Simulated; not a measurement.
LiPb

```xyz
2
Lattice="0.0000 3.5220 0.0000 0.0000 0.0000 3.5220 3.5220 0.0000 0.0000" Properties=species:S:1:pos:R:3 pbc="T T T"
Li    1.7610    1.7610    1.7610
Pb    0.3750    0.0000    0.0000
```

Space group P4mm; changed on purpose from its base cell (all Pb atoms moved +0.375 Å, as atom 2 along Cartesian [1 0 0]); not relaxed (largest force 0.5 eV/Å); computed without spin polarisation.

Method: DFT r2SCAN, scalar-relativistic, plane waves, PAW.

**What will maps of the valence pseudo-density and electron localisation function show?**

Li–Pb (2.85 Å): ρ is about 0.19 e/Å³ halfway; the ELF is about 0.45 at the midpoint.

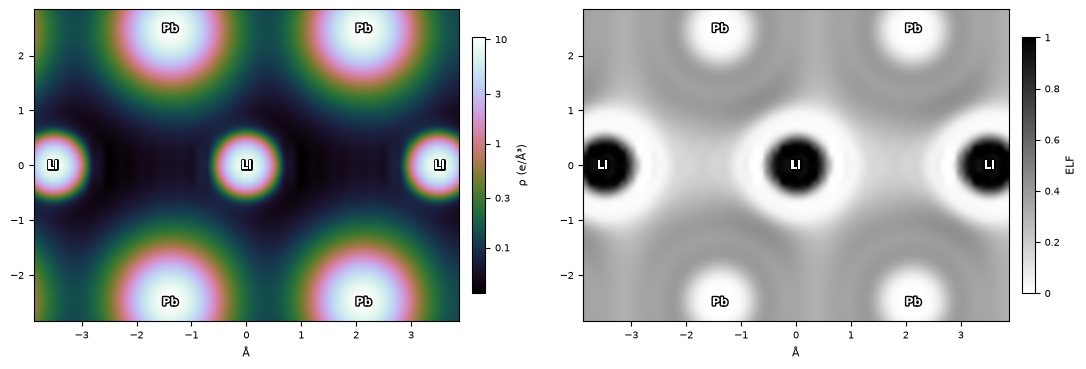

Computed valence pseudo-density and electron localisation function on the (110) plane of the conventional cell, in this order. 

In a PAW calculation such maps are meaningful between the atoms, not at the nuclei.

Run time: the r2SCAN single point behind this (2 atoms in its input) took 54 s of wall time on one thread of Arm Neoverse V1, with a peak memory of 0.58 GiB. The host was shared, so the time is rough. The program was a development build.
